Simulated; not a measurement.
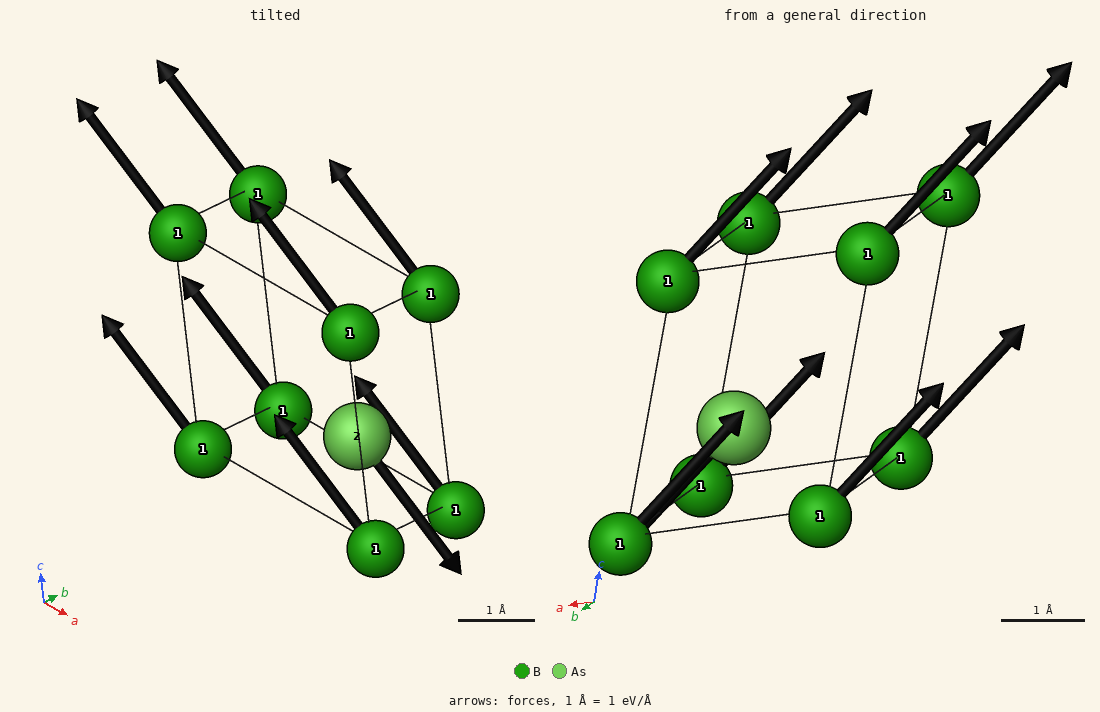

We look at a spheres-only model of the crystal slightly off an axis and from a general direction. Thin lines show the cell (the run's own, in a reduced setting), with boundary atoms drawn in all their periodic places. The arrows are the computed forces on the atoms.

System: BAs. Theory: DFT r2SCAN, scalar-relativistic, plane waves, PAW. Numerical settings: E_cut = 500 eV, k-points about 0.25 Å⁻¹ apart, Gaussian smearing of 0.05 eV, no spin polarisation.

> Would an optimiser stop at this geometry?

No. The atoms still feel forces of up to about 1.9 eV/Å, far above a usual threshold of 0.01 to 0.03 eV/Å.

> Name the atom under the greatest force.

B1 and As2, about 1.9 eV/Å.

The cell started as a structure as deposited in the Crystallography Open Database. The cell was then strained or its atoms displaced on purpose. It went into a calculation with the program.

The r2SCAN single point behind this (2 atoms in its input) needed 74 s on one thread of Intel Xeon at 2.5 GHz (Skylake/Cascade Lake), with a peak memory of 0.62 GiB. The host was shared, so the time is rough. The program was a development build.
